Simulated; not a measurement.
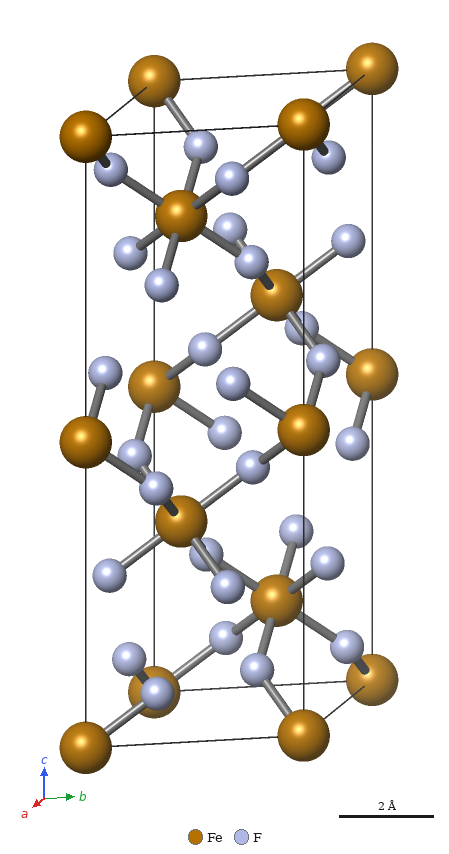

Structure drawing (ball-and-stick), viewed slightly off an axis. The wireframe shows the conventional unit cell. Cell: a = 4.79 Å, b = 4.79 Å, c = 13.62 Å, α = 90.00°, β = 90.00°, γ = 120.00°.

The model is a measured structure from the Crystallography Open Database, scaled to 104.7 % of the listed volume; its atoms and cell weren't optimised. A calculation with the program used it as input.

What can be read from this drawing?

Answer. The formula is FeF3. The symmetry is that of R-3c (No. 167), on a rhombohedral (trigonal R) lattice. Atoms per cell: 24 (6 Fe, 18 F). The coordination shell of Fe holds six F in an octahedral arrangement at about 1.9 Å. F is linked to two Fe in a bent arrangement at about 1.9 Å. The bonds build a three-dimensional framework.

Level of theory and settings: DFT, PAW plane waves, PBE+U, spin-orbit, plane waves up to 420 eV, k-points about 0.35 Å⁻¹ apart, Fermi-Dirac smearing of 0.042 eV, U_eff = 3.94 eV on Fe d, spinor wavefunctions.

Which atoms carry magnetic moments in this run, and how do they order?

Answer. The state reached is antiferromagnetic. Sizes: Fe 4.1 μB; net moment 0.1 μB in the run's cell of 8 atoms.

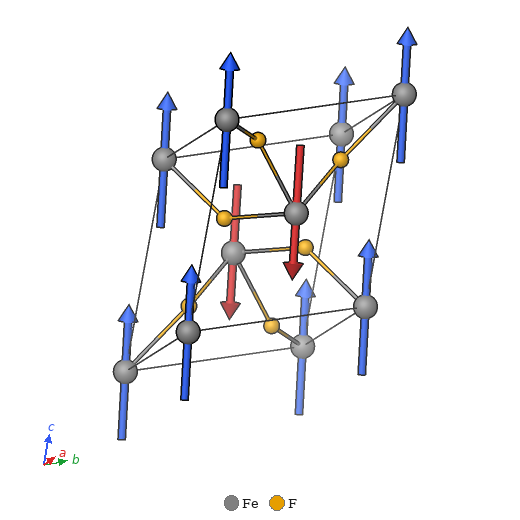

Site moments above 0.25 μB as arrows, small induced ones on non-metal atoms left out (red along the largest or up, blue against, purple across). The run's cell of 8 atoms is drawn, so axes and origin can differ from the first picture.

How large a gap does the method give, if there is one?

Answer. An insulator at this level, with a gap of 3.47 eV on the k-mesh.

State the Bader charges by element.

Answer. Fe +2.09 e; F -0.70 e.

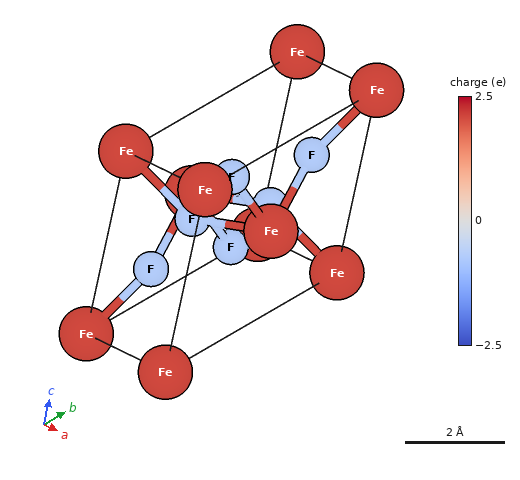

The atoms coloured by those charges. The run's cell of 8 atoms is drawn, so axes and origin can differ from the first picture.

Is the structure in equilibrium?

Answer. No. The largest force is 0.07 eV/Å, on F. The pressure is 8.6 GPa, so the cell would expand.

Timing: the run behind this (8 atoms in its input) needed 1.9 min (wall time) on 4 threads (processor not recorded). The program was a development build.
